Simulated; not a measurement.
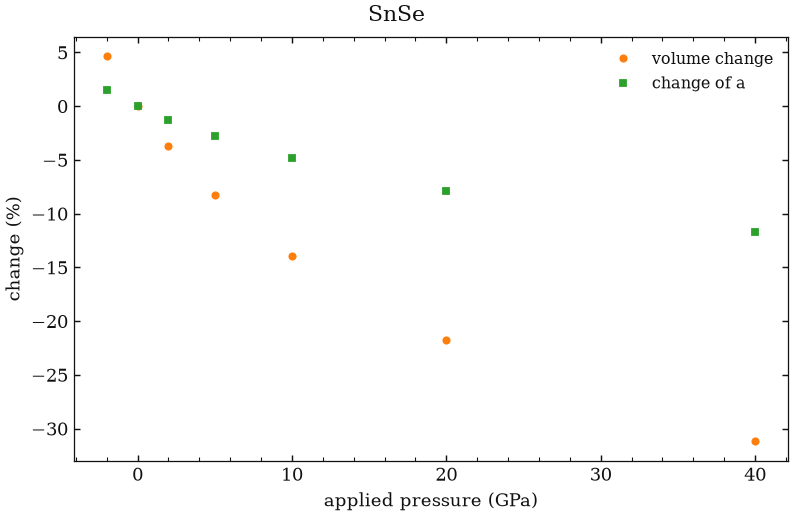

The plot gives the computed volume change and change of a against applied pressure for SnSe, space group Fm-3m (No. 225).

Cell as given: a = 4.286 Å, b = 4.286 Å, c = 4.286 Å, α = 60.00°, β = 60.00°, γ = 60.00°; 2 atoms.

Calculation: volume, enthalpy and cell of a crystal along a series of hydrostatic pressures at zero temperature, keeping its symmetry; changes are against the given cell; the k mesh follows the cell and the gap; plane waves with PAW datasets, Γ-centred k mesh. Level: PBE, no spin polarisation.

```json
{"setting": "wave cutoff", "value": "420 eV"}
{"setting": "occupations", "value": "Gaussian"}
{"setting": "k mesh at zero pressure", "value": "10×10×10"}
{"setting": "smearing width at zero pressure", "value": "0.02 eV"}
```

The change of b equals the change of a; the change of c equals the change of a.

Q: What does the volume change do across the range?

A: It falls from 4.64 % at applied pressure −2 GPa to −31.19 % at 40 GPa.

Q: Read off the course of the change of a.

A: It falls from 1.52 % at applied pressure −2 GPa to −11.71 % at 40 GPa.

Limits of the calculation: a crossing between the sampled k points may be missed; narrow smearing for a metal.

The computed values:

```json
{"applied pressure (GPa)": "-2", "volume change (%)": "4.64", "change of a (%)": "1.52"}
{"applied pressure (GPa)": "0", "volume change (%)": "0.00", "change of a (%)": "0.00"}
{"applied pressure (GPa)": "2", "volume change (%)": "-3.72", "change of a (%)": "-1.26"}
{"applied pressure (GPa)": "5", "volume change (%)": "-8.24", "change of a (%)": "-2.82"}
{"applied pressure (GPa)": "10", "volume change (%)": "-13.91", "change of a (%)": "-4.87"}
{"applied pressure (GPa)": "20", "volume change (%)": "-21.78", "change of a (%)": "-7.86"}
{"applied pressure (GPa)": "40", "volume change (%)": "-31.19", "change of a (%)": "-11.71"}
```

Time and hardware: 7 timed runs behind this (inputs of 2 atoms) took 9.7 to 18 s of wall time each (median 11 s), on one thread of Intel Xeon Platinum 8259CL (Skylake/Cascade Lake). Among them: PBE cell relaxation, 12 s. Launch command: `dft run input.yaml --threads 1 --pin off --max-ram 2560MiB --backend cpu --events-out ev --progress --plain --runs-dir out`. The hosts were shared, so the times are rough. The program was a development build.
